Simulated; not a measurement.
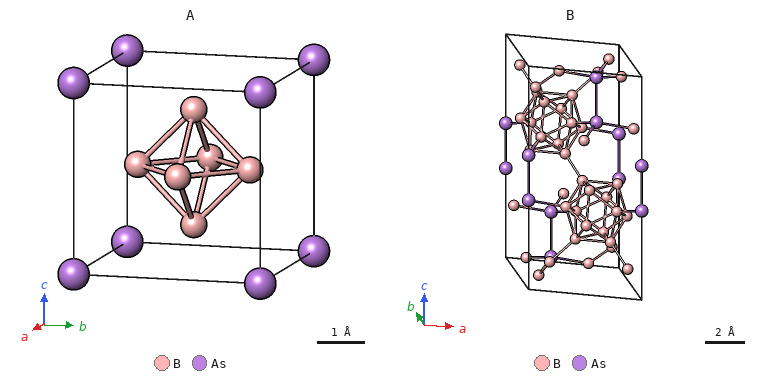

Two structures of B$_{6}$As, each relaxed to rest (conventional cells in solid outline, small ones repeated, not to one scale). Method: DFT PBE, scalar-relativistic, plane waves, PAW, without spin polarisation.

Give the type and space group of each.

A: CaB₆ type, Pm-3m. B: 42 atoms a cell on a rhombohedral (trigonal R) lattice, R-3m.

Which has the lower energy, and by how much?

B is lower, by 730 meV/atom at this level of theory (energies at zero smearing). Volumes: A 10.3, B 9.3 Å³/atom.

One or both may be structure types tried for this composition rather than known phases.

Run times: of two timed runs behind this (PBE cell relaxation), the shorter took 9.1 s of wall time and the longer 27 s, on one thread of AMD EPYC 9R45 (Zen 5). Shared hosts; development build.
